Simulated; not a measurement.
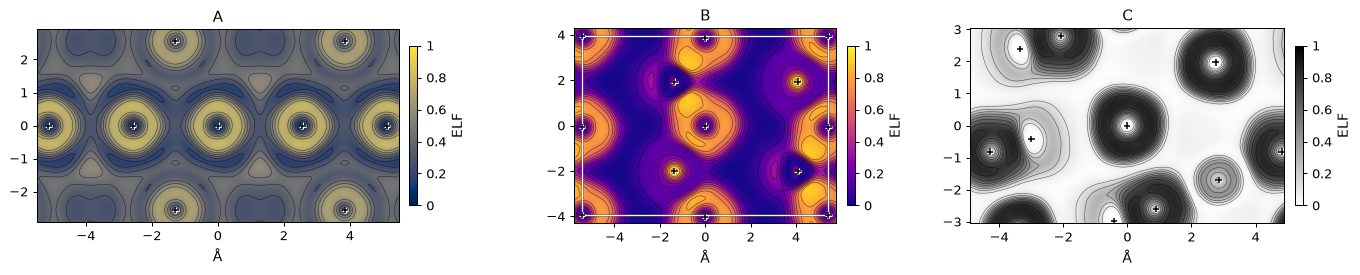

The electron localisation function of 3 systems, each on a plane through atoms (crosses mark nuclei in the plane).

Theory: DFT, PAW plane waves, PBE.

System 1: AlCuSe2, the (11̄0) plane of the conventional cell. Space group I-42d; not relaxed (largest force 0.6 eV/Å); computed pressure about 4 GPa in this cell; computed without spin polarisation.

```
Se Cu Al
1.0
     5.58632    0.00000    0.00000
     0.00000    5.58632    0.00000
     0.00000    0.00000   10.86235
Se Cu Al
8 4 4
Direct
  0.26000 0.25000 0.12500
  0.76000 0.75000 0.62500
  0.75000 0.24000 0.37500
  0.25000 0.74000 0.87500
  0.24000 0.25000 0.62500
  0.74000 0.75000 0.12500
  0.25000 0.76000 0.37500
  0.75000 0.26000 0.87500
  0.00000 0.00000 0.00000
  0.50000 0.50000 0.50000
  0.00000 0.50000 0.25000
  0.50000 0.00000 0.75000
  0.00000 0.00000 0.50000
  0.50000 0.50000 0.00000
  0.50000 0.00000 0.25000
  0.00000 0.50000 0.75000
```

System 2: Sr2MgB2O6, the (010) plane of the conventional cell. Space group C2/m; not relaxed (largest force 1.3 eV/Å).

System 3: Nb3Ir, the (100) plane of the conventional cell. Space group Pm-3n; built by placing these elements on a known structure type; computed pressure about 6 GPa in this cell; computed without spin polarisation.

```cif
data_structure
_symmetry_space_group_name_H-M 'P 1'
_symmetry_Int_Tables_number 1
_cell_length_a 5.1272
_cell_length_b 5.1272
_cell_length_c 5.1272
_cell_angle_alpha 90.000
_cell_angle_beta 90.000
_cell_angle_gamma 90.000
_cell_volume 134.78
loop_
_atom_site_label
_atom_site_type_symbol
_atom_site_fract_x
_atom_site_fract_y
_atom_site_fract_z
_atom_site_occupancy
Nb1 Nb 0.25000 0.00000 0.50000 1
Nb2 Nb 0.50000 0.75000 0.00000 1
Nb3 Nb 0.75000 0.00000 0.50000 1
Nb4 Nb 0.50000 0.25000 0.00000 1
Nb5 Nb 0.00000 0.50000 0.75000 1
Nb6 Nb 0.00000 0.50000 0.25000 1
Ir1 Ir 0.00000 0.00000 0.00000 1
Ir2 Ir 0.50000 0.50000 0.50000 1
```

> Which map belongs to which system?

Panel A is system 3, Nb3Ir: the plane holds Nb and Ir. Nb–Nb (2.56 Å): the ELF is about 0.30 at the midpoint (no localised pair shows between them). Panel B is system 1, AlCuSe2: the plane holds Se, Cu and Al. Al–Se (2.36 Å): the ELF peaks at about 0.90 between the atoms (a polar covalent bond). Panel C is system 2, Sr2MgB2O6: the plane holds Sr, Mg, O and B. B–O (1.35 Å): the ELF peaks at about 0.85 between the atoms.

Run times: 3 timed runs behind this (inputs of 8 to 11 atoms) took 15 to 93 s of wall time each, on one thread (processor not recorded). The program was a development build.
